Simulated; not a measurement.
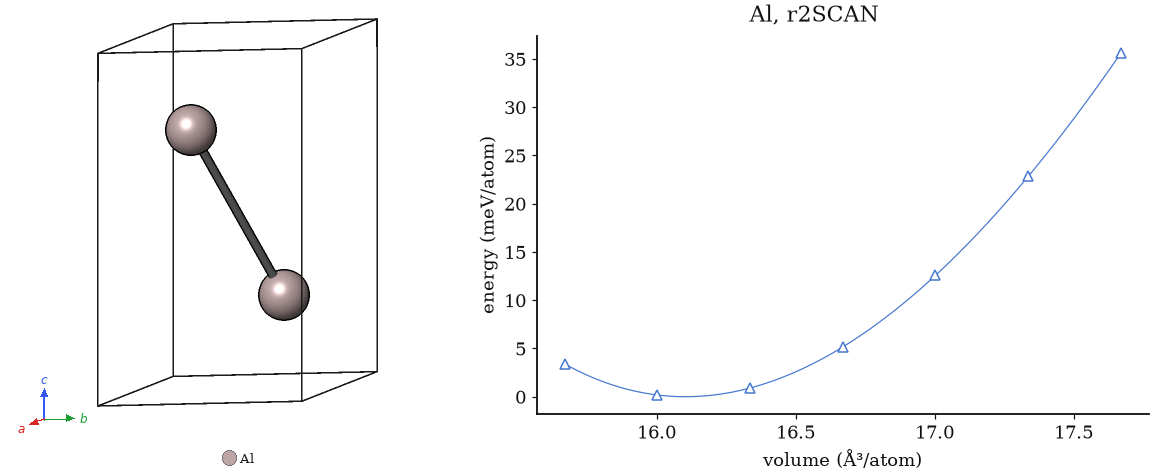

Plotted: energy against volume for Al, space group P6_3/mmc (No. 194). The conventional cell is drawn beside the plot.

Starting cell:
```cif
data_structure
_symmetry_space_group_name_H-M 'P 1'
_symmetry_Int_Tables_number 1
_cell_length_a 2.8125
_cell_length_b 2.8125
_cell_length_c 4.8669
_cell_angle_alpha 90.000
_cell_angle_beta 90.000
_cell_angle_gamma 120.000
_cell_volume 33.34
loop_
_atom_site_label
_atom_site_type_symbol
_atom_site_fract_x
_atom_site_fract_y
_atom_site_fract_z
_atom_site_occupancy
Al1 Al 0.33333 0.66667 0.25000 1
Al2 Al 0.66667 0.33333 0.75000 1
```

Computed with an electronic-structure code: plane-wave DFT, no spin polarisation; energies at scaled volumes of the given cell, shape and fractions fixed, counted from the fit's minimum, third-order Birch-Murnaghan fit. Level: r2SCAN.

k mesh 11×11×6; occupations Fermi–Dirac; smearing width 0.05 eV; potentials built-in PAW; wave cutoff 500 eV; density cutoff 2000 eV.

This calculation gives: equilibrium volume 16.10 Å³/atom and bulk modulus 88.4 GPa.

Now the level changes from r2SCAN to LDA. The second calculation uses wave cutoff 420.0 eV. How do these quantities change?

The equilibrium volume falls from 16.10 to 16.01 Å³/atom (−0.6 %) and the bulk modulus falls from 88.4 to 81.6 GPa (−7.7 %).

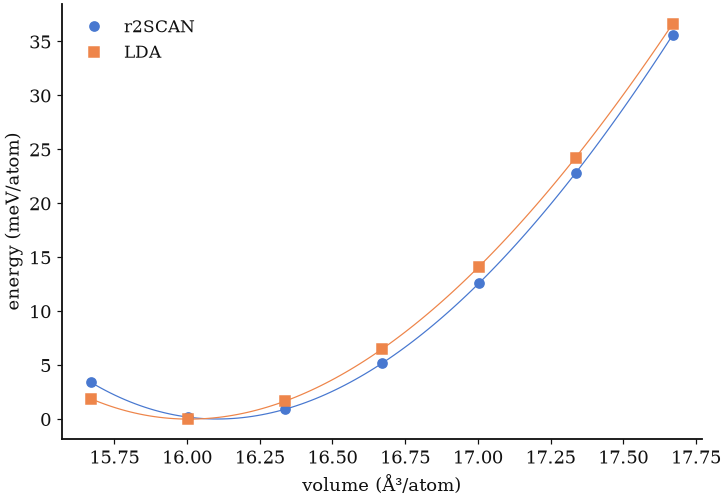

The two results together.

For both, limits of the calculation: the atomic fractions, and in a volume scan the shape, are frozen while scaling, which makes layered, chain and framework solids too stiff.

V0 and the bulk modulus come from third-order Birch–Murnaghan fits.

Wall times with 2 atoms in the input: LDA single point (7 runs), 1 to 2 s each; r2SCAN single point (7 runs), 1.9 to 3 s each; LDA equation of state, 10 s; r2SCAN equation of state, 18 s. They ran on one thread of Intel Xeon at 2.3 GHz. The times give a sense of scale, and aren't a controlled comparison. The hosts were shared, so the times are rough. The program was a development build.
